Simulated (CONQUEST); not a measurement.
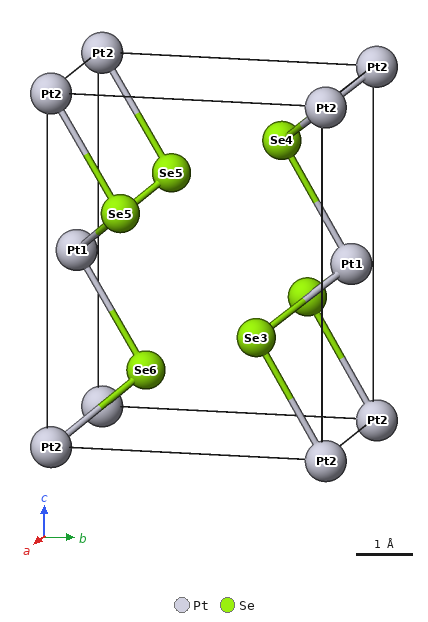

The input geometry (ball-and-stick view of the cell of the calculation, seen slightly off an axis; atoms are numbered from 1 in the order of the input). Near neighbours in the crystal (not all of them lie inside the picture): Pt has 6 Se at 2.39 to 2.61 Å; Se has 3 Pt at 2.39 to 2.61 Å.

## Converge calculation, with input and output: PtSe$_{2}$

PtSe$_{2}$ (P1, 6 atoms in the cell), computed with Kohn-Sham DFT of a periodic cell, LDA, PseudoDojo NC LDA, no spin polarisation (CONQUEST 1.3).

The structure derives from an entry of the Crystallography Open Database. It belongs to a series of runs on one base structure; here: scf_tolerance = 1e-06.

Log:
```
Simulation cell dimensions:     7.0373 a0 x     9.5658 a0 x    12.1890 a0

      Atomic coordinates (a0)
         Atom         X         Y         Z  Species
            1    3.3394    0.0867    6.0308        1
            2    6.8581    0.0867   12.1253        1
            3    0.0161    7.2816    4.1139        2
            4    3.5348    7.2816   10.2084        2
            5    0.0136    2.5477    8.1506        2
            6    3.5323    2.5477    2.0561        2

         Monkhorst-Pack mesh:   5 x   4 x   3 gamma-centred
        This calculation includes non-local pseudopotentials,
         with a maximum core radius of      7.20632768

    Job title: PtSe2
    Job to be run: static calculation

    Ground state search:
      Support functions represented with PAO basis
      1:1 PAO to SF mapping
      Non-spin-polarised electrons
      Solving for the K matrix using diagonalisation
      Using Fermi-Dirac smearing

    Integration grid size:     36 x   48 x   64

    Integration grid spacing:  0.195 a0 x 0.199 a0 x 0.190 a0

    Number of species:  2
    --------------------------------------------------------
    |   #  mass (au)  Charge (e)  SF Rad (a0)  NSF  Label  |
    --------------------------------------------------------
    |   1    195.080      18.000        7.573   19  Pt     |
    |   2     78.960      16.000        6.576   18  Se     |
    --------------------------------------------------------
          SCF tolerance:                 0.00000100
          SCF iterations:               100

    LibXC version:  6. 2. 2
    Using the LDA functional Slater exchange
    Using the LDA functional Perdew & Wang

           radial cut-off to be used is taken to be max PAO cut-off radius for this species:    7.206328

           greatest ang. mom. for making density from PAOs:  2

           radial cut-off to be used is taken to be max PAO cut-off radius for this species:    6.366323

           greatest ang. mom. for making density from PAOs:  2
    Minimum blocs/proc is     1728. Maximum blocs/proc is     1728
    set_atom_dens: In set_atomic_density, electrons :     100.000000000000
 matrix_size & matrix_size_padH =          110         110

    Screened ion int: energy:    -572.209206719088 Ha

    new_SC_potl: Starting.  Tolerance:  0.10000E-05

    PulayMixSC: Starting Pulay mixing, A_up =  0.500 A_dn =  0.500
    PulayMixSC: Spin non-polarised calculation.
          Harris-Foulkes Energy            :      -746.155695823382644 Ha
          GroundState Energy (E-(1/2)TS)   :      -746.155711980985643 Ha
          Free Energy (E-TS)               :      -746.155728138588529 Ha
          DFT Total Energy                 :      -745.907862589078718 Ha
          Total number of electrons        :       100.000000000000369
    PulayMixSC: Pulay iteration     1 residual:              0.23989E-02
          Harris-Foulkes Energy            :      -746.190062715887734 Ha
          GroundState Energy (E-(1/2)TS)   :      -746.190284626310813 Ha
          Free Energy (E-TS)               :      -746.190506536733892 Ha
          DFT Total Energy                 :      -745.768454713330129 Ha
          Total number of electrons        :       100.000031684391587
    PulayMixSC: Pulay iteration     2 residual:              0.19567E-02
          Harris-Foulkes Energy            :      -746.102366850791782 Ha
          GroundState Energy (E-(1/2)TS)   :      -746.102465046538441 Ha
          Free Energy (E-TS)               :      -746.102563242285214 Ha
          DFT Total Energy                 :      -746.062961619095518 Ha
          Total number of electrons        :       100.000040851756694
    PulayMixSC: Pulay iteration     3 residual:              0.87609E-03
          Harris-Foulkes Energy            :      -746.093556892801644 Ha
          GroundState Energy (E-(1/2)TS)   :      -746.093729995959507 Ha
          Free Energy (E-TS)               :      -746.093903099117256 Ha
          DFT Total Energy                 :      -746.093017747159251 Ha
          Total number of electrons        :       100.000061701293092
    PulayMixSC: Pulay iteration     4 residual:              0.73726E-04
          Harris-Foulkes Energy            :      -746.093504291058480 Ha
          GroundState Energy (E-(1/2)TS)   :      -746.093674849408444 Ha
          Free Energy (E-TS)               :      -746.093845407758408 Ha
          DFT Total Energy                 :      -746.093153708900445 Ha
          Total number of electrons        :       100.000062016130244
    PulayMixSC: Pulay iteration     5 residual:              0.50549E-04
          Harris-Foulkes Energy            :      -746.093423777451108 Ha
          GroundState Energy (E-(1/2)TS)   :      -746.093593908031949 Ha
          Free Energy (E-TS)               :      -746.093764038612790 Ha
          DFT Total Energy                 :      -746.093410232333326 Ha
          Total number of electrons        :       100.000062151179407
    PulayMixSC: Pulay iteration     6 residual:              0.12310E-04
          Harris-Foulkes Energy            :      -746.093418235075433 Ha
          GroundState Energy (E-(1/2)TS)   :      -746.093589647188537 Ha
          Free Energy (E-TS)               :      -746.093761059301755 Ha
          DFT Total Energy                 :      -746.093417744335284 Ha
          Total number of electrons        :       100.000062497011157
    PulayMixSC: Pulay iteration     7 residual:              0.28504E-05
          Harris-Foulkes Energy            :      -746.093418340286007 Ha
          GroundState Energy (E-(1/2)TS)   :      -746.093589532287524 Ha
          Free Energy (E-TS)               :      -746.093760724289041 Ha
          DFT Total Energy                 :      -746.093418332947977 Ha
          Total number of electrons        :       100.000062911818944
    PulayMixSC: Pulay iteration     8 residual:              0.71059E-06
    PulayMixSC: Reached SCF tolerance of  0.71059E-06 after      8 iterations
      | Number of electrons      =       100.000063
      |* band energy as 2Tr[K.H] =      -135.990211297512644 Ha
      |  screened ion-ion energy =      -572.209206719088229 Ha
      |  Ha correction           =         2.959889032535242 Ha
      |  XC correction           =       -40.853909131555255 Ha
      | GS Energy as E-(1/2)TS   =      -746.093589532287524 Ha
      | Free Energy as E-TS      =      -746.093760724289041 Ha
      |* Harris-Foulkes energy   =      -746.093418340286007 Ha
      |* DFT total energy        =      -746.093418332947977 Ha
      |  estimated accuracy      =        -0.000000007338031 Ha

    force: Forces on atoms (Ha/a0)
    force:  Atom   X              Y              Z
    force:     1   0.0352592464   0.0095078366   0.0187691702
    force:     2   0.0352592464   0.0095078366   0.0187691702
    force:     3  -0.0206011090  -0.0180765818  -0.0118990001
    force:     4  -0.0206011090  -0.0180765818  -0.0118990001
    force:     5  -0.0148634217   0.0089037920  -0.0065407728
    force:     6  -0.0148634217   0.0089037920  -0.0065407728

    force: Maximum force :        0.03525925(Ha/a0) on atom         1 in x direction
    force: Force Residual:        0.03120700 Ha/a0
    force: Total stress:         -4.64114718    -0.90534606    -0.51289505 GPa
                            -0.90534606    -2.17534844    -0.78280346
                            -0.51289505    -0.78280346    -3.45192396
    force: Average pressure:      3.42280653 GPa

    force: Finished force
    get_E_and_F: Change in energy during last step of electronic optimisation: -0.10521E-06

    BIBLIOGRAPHY: Please consider citing the following references in the conquest.bib file

    CONQUEST:         Bowler2002pt, Miyazaki2004, Nakata2020
    Basis:            Bowler2019
    DM:               Bowler:2006xr
    Pseudopotentials: Hamann2013, Bowler2019
    XC references from LibXC:
      P. A. M. Dirac.,  Math. Proc. Cambridge Philos. Soc. 26, 376 (1930)
```

File coords.dat:
```
    7.0373400881     0.0000000000     0.0000000000
    0.0000000000     9.5657936429     0.0000000000
    0.0000000000     0.0000000000    12.1890305820
6
  0.4745245000   0.0090600000   0.4947745000 1 T T T
  0.9745245000   0.0090600000   0.9947745000 1 T T T
  0.0022850000   0.7612110000   0.3375070000 2 T T T
  0.5022850000   0.7612110000   0.8375070000 2 T T T
  0.0019370000   0.2663300000   0.6686840000 2 T T T
  0.5019370000   0.2663300000   0.1686840000 2 T T T
```

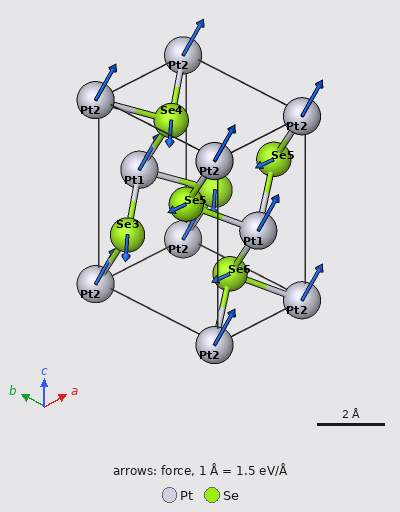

Forces on the atoms as blue arrows (ball-and-stick view of the cell of the calculation, seen at an oblique angle; atoms are numbered from 1 in the order of the input). The largest act on Pt1, Pt2 (2.11 eV/Å); Se3, Se4 (1.54 eV/Å); Se5, Se6 (0.95 eV/Å). The geometry is not a stationary point of this energy.

This output came from the following input.

The input:
```
IO.Title PtSe2
IO.Coordinates coords.dat
IO.FractionalAtomicCoords T
IO.Iprint 2
IO.Iprint_init 1
General.NumberOfSpecies 2
General.PseudopotentialType hamann
AtomMove.TypeOfRun static
AtomMove.FullStress T
Grid.GridCutoff 120
DM.SolutionMethod diagon
Diag.MPMesh T
Diag.GammaCentred T
Diag.MPMeshX 5
Diag.MPMeshY 4
Diag.MPMeshZ 3
Diag.kT 0.00183747
minE.SCTolerance 1e-06
SC.MaxIters 100
IO.AtomChargeOutput T
%block ChemicalSpeciesLabel
1 195.080 Pt
2 78.960 Se
%endblock
```

Command:
```bash
OMP_NUM_THREADS=1 Conquest
```

Key numbers:

```json
{"quantity": "outcome", "value": "converged"}
{"quantity": "space group (tolerance 0.01 Å)", "value": "P1 (1)"}
{"quantity": "electrons treated", "value": "100"}
{"quantity": "free energy", "value": "−20302.2455 eV"}
{"quantity": "Fermi energy of the self-consistent step", "value": "−4.376 eV"}
{"quantity": "gap on the k-point mesh", "value": "none (metallic)"}
{"quantity": "pressure", "value": "3.42 GPa"}
{"quantity": "largest force (length of the vector)", "value": "2.111 eV/Å"}
{"quantity": "hardware", "value": "1 thread of Intel Xeon @ 2.50GHz (Skylake/Cascade Lake), 16 GiB of memory available, shared host"}
{"quantity": "wall time", "value": "77 s"}
{"quantity": "peak memory", "value": "0.87 GiB"}
```

Remarks:

Spin–orbit coupling is left out, which matters for Pt.
